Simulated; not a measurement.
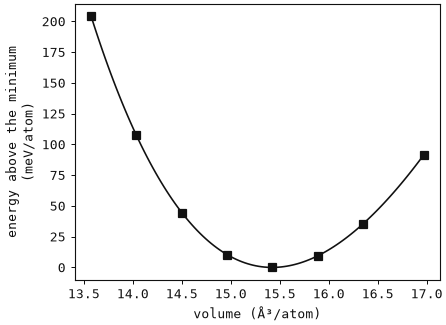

The plot gives the computed energy above the minimum against volume.

How it was computed, with an electronic-structure code: third-order Birch-Murnaghan fit to density functional energies at scaled volumes of the given relaxed cell, shape and atoms relaxed at each volume (as far as symmetry leaves them free); energies count from the fitted minimum; plane waves with PAW datasets, Γ-centred k mesh. Level: PBEsol, no spin polarisation.

For which of these solids was it computed?
A. ZrGa₃, I4/mmm (No. 139)
B. ScPt₃, Pm-3m (No. 221)
C. Y₂In, P6_3/mmc (No. 194)

B, ScPt₃: energy above the minimum from 0.0 meV/atom to 204.1 meV/atom, V0 15.42 Å³/atom, B0 229 GPa. The others give: ZrGa₃, energy above the minimum from 0.0 meV/atom to 23.4 meV/atom, V0 16.85 Å³/atom, B0 110 GPa; Y₂In, energy above the minimum from 0.0 meV/atom to 19.9 meV/atom, V0 27.26 Å³/atom, B0 58.5 GPa.

Cost: 18 of the runs behind this (inputs of 4 to 6 atoms) took 7 s to 3.2 min of wall time each (median 88 s), on one thread of Arm Neoverse V1 or Arm Neoverse V2. The hosts were shared, and the program was a development build.
